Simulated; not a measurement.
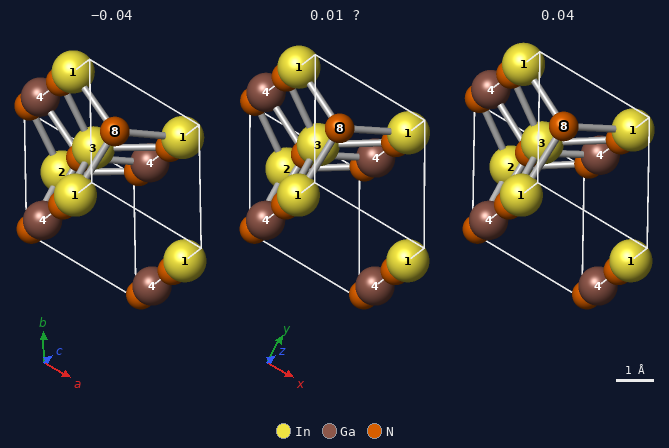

Energy scan for crystalline In₃GaN₄ (P3m1), in which the cell is strained along y alone, with the atoms kept at their fractional coordinates. x, y and z are the Cartesian axes of the input. A ball-and-stick model of the cell of the calculation, repeated 1 × 1 × 1 with one cell outlined, seen along the c axis, with a slight tilt.

The calculation used DFT PBE, scalar-relativistic, plane waves, PAW. Settings: plane-wave cutoff 420 eV; k-point mesh 12 × 12 × 4; occupations gaussian; smearing width 0.15 eV; no spin polarisation. Energies (free energies at the smearing named) are counted from the relaxed crystal.

| strain | E − E(ref) (meV/atom) |
| --- | --- |
| −0.040 | 22.0 |
| −0.030 | 12.0 |
| −0.020 | 5.2 |
| −0.010 | 1.3 |
| 0.000 | 0.0 |
| 0.010 | ? |
| 0.020 | 4.7 |
| 0.030 | 10.3 |
| 0.040 | 17.8 |

Question: Fill in the missing row.

Answer: A straight line between the two neighbours gives 2.4 meV/atom. A cubic through the four nearest rows (−0.010, 0.000, 0.020, 0.030) gives, with Lagrange weights, (−0.1667)(1.3) + (0.6667)(0.0) + (0.6667)(4.7) + (−0.1667)(10.3) = 1.2 meV/atom. The calculation gives 1.2 meV/atom, so the cubic is right to the digits shown and the straight line 1.2 meV/atom too high, as the curve bends upwards here.

The whole profile:

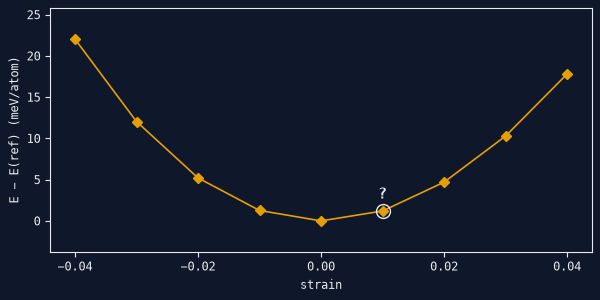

Cost: 9 of the runs behind this (PBE single point; inputs of 8 atoms) needed 19 to 47 s of wall time each (median 36 s), on 2 threads of Intel Xeon Platinum 8259CL (Skylake/Cascade Lake). Launch command: `dft run input.yaml --threads 2 --pin off --max-ram 5120MiB --backend cpu --events-out ev --progress --plain --runs-dir out`. The hosts were shared, so the times are rough. The program was a development build.
